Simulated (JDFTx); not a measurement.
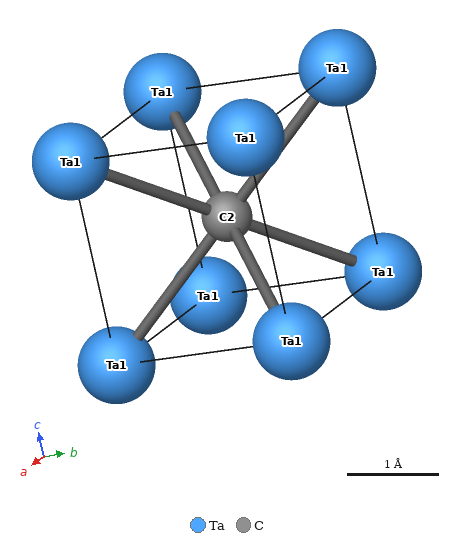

The starting structure (ball-and-stick view of the cell of the calculation, seen slightly off an axis; atoms are numbered from 1 in the order of the input).

Geometry relaxation of TaC

The run: geometry relaxation of TaC (Immm, 2 atoms in the cell). Method and program: Kohn-Sham DFT of a periodic cell, PBE, PseudoDojo-SR-PBE-0.5-standard, no spin polarisation (JDFTx 1.7.0 (patched build)).

The structure derives from an entry of the Crystallography Open Database. It belongs to a series of runs on one base structure; here: relaxed cell strained by -0.01 in Voigt component 4.

Input file
```
lattice \
    0.0000000000     4.2274199907     4.2274199907 \
    4.2062828908    -0.0211371000     4.2274199907 \
    4.2062828908     4.2274199907    -0.0211371000
coords-type Lattice
ion Ta     0.0000000000     0.0000000000     0.0000000000 1
ion C      0.5000000000     0.5000000000     0.5000000000 1

ion-species pseudo/Ta.upf
ion-species pseudo/C.upf
elec-cutoff 41 328
elec-ex-corr gga-PBE
kpoint-folding 10 10 10
elec-smearing Fermi 0.0018374661
elec-n-bands 14
electronic-SCF nIterations 100 energyDiffThreshold 1e-10
electronic-minimize nIterations 30 energyDiffThreshold 1e-7
forces-output-coords Cartesian
ionic-minimize nIterations 20 energyDiffThreshold 1e-8 knormThreshold 2e-5

dump-name run.$VAR
dump End Ecomponents EigStats BandEigs Kpoints Forces Stress ElecDensity Dtot KEdensity
```

Launched with:
```bash
jdftx -c 1 -i TaC.in -o TaC.out
```

Output
```
*************** JDFTx 1.7.0 (patched build) ***************

Input parsed successfully to the following command list (including defaults):
[... the input with its defaults ...]

---------- Setting up symmetries ----------

Found 8 point-group symmetries of the bravais lattice
Found 8 space-group symmetries with basis
Applied RMS atom displacement 0 bohrs to make symmetries exact.

---------- Initializing the Grid ----------
R =
[            0      4.22742      4.22742  ]
[      4.20628   -0.0211371      4.22742  ]
[      4.20628      4.22742   -0.0211371  ]
unit cell volume = 151.093
G =
[  -0.743147   0.746881   0.746881  ]
[   0.743147  -0.739449   0.739449  ]
[   0.743147   0.739449  -0.739449  ]
Minimum fftbox size, Smin = [  52  52  52  ]
Chosen fftbox size, S = [  54  54  54  ]

---------- Initializing tighter grid for wavefunction operations ----------
R =
[            0      4.22742      4.22742  ]
[      4.20628   -0.0211371      4.22742  ]
[      4.20628      4.22742   -0.0211371  ]
unit cell volume = 151.093
G =
[  -0.743147   0.746881   0.746881  ]
[   0.743147  -0.739449   0.739449  ]
[   0.743147   0.739449  -0.739449  ]
Minimum fftbox size, Smin = [  36  36  36  ]
Chosen fftbox size, S = [  36  36  36  ]

---------- Exchange Correlation functional ----------
Initalized PBE GGA exchange.
Initalized PBE GGA correlation.

---------- Setting up pseudopotentials ----------
Width of ionic core gaussian charges (only for fluid interactions / plotting) set to 0

Reading pseudopotential file 'pseudo/Ta.upf':
  'Ta' pseudopotential, 'PBE' functional
  Generated using ONCVPSP code by D. R. Hamann
  13 valence electrons, 4 orbitals, 8 projectors, 1001 radial grid points, with lMax = 3
    5S    l: 0   occupation:  2.0   eigenvalue: -2.682802
    5P    l: 1   occupation:  6.0   eigenvalue: -1.447891
    5D    l: 2   occupation:  3.0   eigenvalue: -0.131962
    6S    l: 0   occupation:  2.0   eigenvalue: -0.200010
  Core radius for overlap checks: 2.22 bohrs.

Reading pseudopotential file 'pseudo/C.upf':
  'C' pseudopotential, 'PBE' functional
  Generated using ONCVPSP code by D. R. Hamann
  4 valence electrons, 2 orbitals, 4 projectors, 1001 radial grid points, with lMax = 1
    2S    l: 0   occupation:  2.0   eigenvalue: -0.505335
    2P    l: 1   occupation:  2.0   eigenvalue: -0.194238
  Core radius for overlap checks: 1.21 bohrs.

Initialized 2 species with 2 total atoms.

Folded 1 k-points by 10x10x10 to 1000 k-points.

---------- Setting up k-points, bands, fillings ----------
Reduced to 171 k-points under symmetry.
Computing the number of bands and number of electrons
Calculating initial fillings.
nElectrons:  17.000000   nBands: 14   nStates: 171

----- Setting up reduced wavefunction bases (one per k-point) -----
average nbasis = 1894.659 , ideal nbasis = 1894.589

---------- Setting up ewald sum ----------
Optimum gaussian width for ewald sums = 1.919474 bohr.
Real space sum over 1331 unit cells with max indices [  5  5  5  ]
Reciprocal space sum over 2197 terms with max indices [  6  6  6  ]

---------- Allocating electronic variables ----------
Initializing wave functions:  linear combination of atomic orbitals
Ta pseudo-atom occupations:   s ( 2 2 )  p ( 6 )  d ( 3 )
C pseudo-atom occupations:   s ( 2 )  p ( 2 )
	FillingsUpdate:  mu: +0.720315896  nElectrons: 17.000000
LCAOMinimize: Iter:   0  F: -64.6224507106197734  |grad|_K:  4.936e-03  alpha:  1.000e+00
	FillingsUpdate:  mu: +0.740749104  nElectrons: 17.000000
LCAOMinimize: Iter:   1  F: -64.7921555081882872  |grad|_K:  4.308e-04  alpha:  2.981e-01  linmin: -4.857e-01  cgtest:  9.114e-01
LCAOMinimize: Encountered beta<0, resetting CG.
[... 6 lines of inner loops ...]
LCAOMinimize: Iter:   4  F: -64.7932688882303296  |grad|_K:  4.019e-07  alpha:  3.053e-01  linmin:  7.369e-04  cgtest: -1.427e-03
	FillingsUpdate:  mu: +0.738046929  nElectrons: 17.000000
LCAOMinimize: Iter:   5  F: -64.7932688910490242  |grad|_K:  4.000e-08  alpha:  9.083e-01  linmin:  2.520e-03  cgtest: -9.494e-03
LCAOMinimize: Converged (|Delta F|<1.000000e-06 for 2 iters).

-------- Electronic minimization -----------
Will mix electronic density at each iteration.
	FillingsUpdate:  mu: +0.738046929  nElectrons: 17.000000
	FillingsUpdate:  mu: +0.724648689  nElectrons: 17.000000
SCF: Cycle:  0   F: -64.839759235113263   dF: -4.649e-02   |Residual|: 5.680e-02   |deigs|: 2.523e-02
	FillingsUpdate:  mu: +0.722518479  nElectrons: 17.000000
SCF: Cycle:  1   F: -64.841190455959179   dF: -1.431e-03   |Residual|: 2.491e-02   |deigs|: 7.599e-03
	FillingsUpdate:  mu: +0.719972578  nElectrons: 17.000000
SCF: Cycle:  2   F: -64.841384083572095   dF: -1.936e-04   |Residual|: 7.561e-03   |deigs|: 4.716e-03
	FillingsUpdate:  mu: +0.719334005  nElectrons: 17.000000
SCF: Cycle:  3   F: -64.841393791619694   dF: -9.708e-06   |Residual|: 1.813e-03   |deigs|: 1.091e-03
	FillingsUpdate:  mu: +0.719484099  nElectrons: 17.000000
SCF: Cycle:  4   F: -64.841395093336033   dF: -1.302e-06   |Residual|: 3.859e-04   |deigs|: 3.416e-04
	FillingsUpdate:  mu: +0.719456357  nElectrons: 17.000000
SCF: Cycle:  5   F: -64.841395252045260   dF: -1.587e-07   |Residual|: 1.338e-04   |deigs|: 6.085e-05
	FillingsUpdate:  mu: +0.719447685  nElectrons: 17.000000
SCF: Cycle:  6   F: -64.841395267795008   dF: -1.575e-08   |Residual|: 7.556e-05   |deigs|: 2.835e-05
	FillingsUpdate:  mu: +0.719453620  nElectrons: 17.000000
SCF: Cycle:  7   F: -64.841395271633459   dF: -3.838e-09   |Residual|: 1.631e-05   |deigs|: 1.664e-05
	FillingsUpdate:  mu: +0.719454021  nElectrons: 17.000000
SCF: Cycle:  8   F: -64.841395272311019   dF: -6.776e-10   |Residual|: 1.366e-05   |deigs|: 6.843e-06
	FillingsUpdate:  mu: +0.719453613  nElectrons: 17.000000
SCF: Cycle:  9   F: -64.841395272436714   dF: -1.257e-10   |Residual|: 1.010e-05   |deigs|: 5.378e-06
	FillingsUpdate:  mu: +0.719453804  nElectrons: 17.000000
SCF: Cycle: 10   F: -64.841395272536104   dF: -9.939e-11   |Residual|: 2.883e-06   |deigs|: 1.214e-05
	FillingsUpdate:  mu: +0.719453729  nElectrons: 17.000000
SCF: Cycle: 11   F: -64.841395272548056   dF: -1.195e-11   |Residual|: 1.080e-06   |deigs|: 8.108e-06
SCF: Converged (|Delta E|<1.000000e-10 for 2 iters).

Setting wave functions to eigenvectors of Hamiltonian

# Stress tensor in Cartesian coordinates [Eh/a0^3]:
[ -3.56522e-07            0            0  ]
[            0 -1.23011e-06 -6.14816e-05  ]
[            0 -6.14816e-05 -1.23011e-06  ]

# Ionic positions in lattice coordinates:
ion Ta   0.000000000000000   0.000000000000000   0.000000000000000 1
ion C   0.500000000000000   0.500000000000000   0.500000000000000 1

# Forces in Cartesian coordinates:
force Ta   0.000000000000000   0.000000000000000  -0.000000000000000 1
force C   0.000000000000000  -0.000000000000000   0.000000000000000 1

# Energy components:
   Eewald =      -56.8632467225815148
       EH =        7.2976057383458111
     Eloc =      -30.2713322921564831
      Enl =        4.4333386936396808
      Exc =      -16.9753728143680718
 Exc_core =        6.3304772770873070
       KE =       21.2072310673483173
-------------------------------------
     Etot =      -64.8412990526849455
       TS =        0.0000962198631057
-------------------------------------
        F =      -64.8413952725480556

IonicMinimize: Iter:   0  F: -64.841395272548056  |grad|_K:  7.129e-43
IonicMinimize: Converged (|grad|_K<2.000000e-05).

#--- Lowdin population analysis ---
# oxidation-state Ta +0.820
# oxidation-state C -0.769

Dumping 'run.eigStats' ...
	eMin: -1.809153 at state 0 ( [ +0.000000 +0.000000 +0.000000 ] spin 0 )
	HOMO: +0.718715 at state 61 ( [ +0.200000 +0.000000 +0.000000 ] spin 0 )
	mu  : +0.719454
	LUMO: +0.720330 at state 2 ( [ +0.000000 +0.000000 +0.200000 ] spin 0 )
	eMax: +1.174472 at state 143 ( [ +0.400000 +0.200000 -0.300000 ] spin 0 )
	HOMO-LUMO gap: +0.001615
	Optical gap  : +0.002864 at state 2 ( [ +0.000000 +0.000000 +0.200000 ] spin 0 )
Done!
```

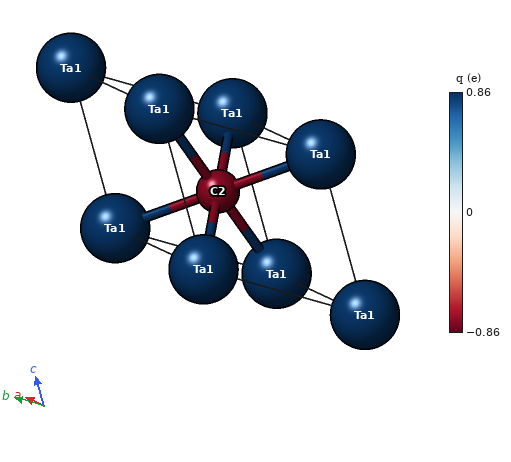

Löwdin charges, as the colour of each atom (ball-and-stick view of the cell of the calculation, seen at an oblique angle; atoms are numbered from 1 in the order of the input). By element: Ta +0.82 and C −0.77 e.

Key numbers

- outcome: converged
- space group (tolerance 0.01 Å): Immm (71)
- electrons treated: 17
- free energy: −1764.4243 eV
- Fermi energy: 19.577 eV
- gap on the k-point mesh: none (metallic)
- pressure: 0.03 GPa
- final volume: 22.39 Å³
- largest force (length of the vector): under 0.001 eV/Å
- hardware: 1 thread of AMD EPYC (Zen 4), 64 GiB of memory available, shared host
- wall time: 2 min
- peak memory: 0.32 GiB

Notes

Spin–orbit coupling is left out, which matters for Ta.
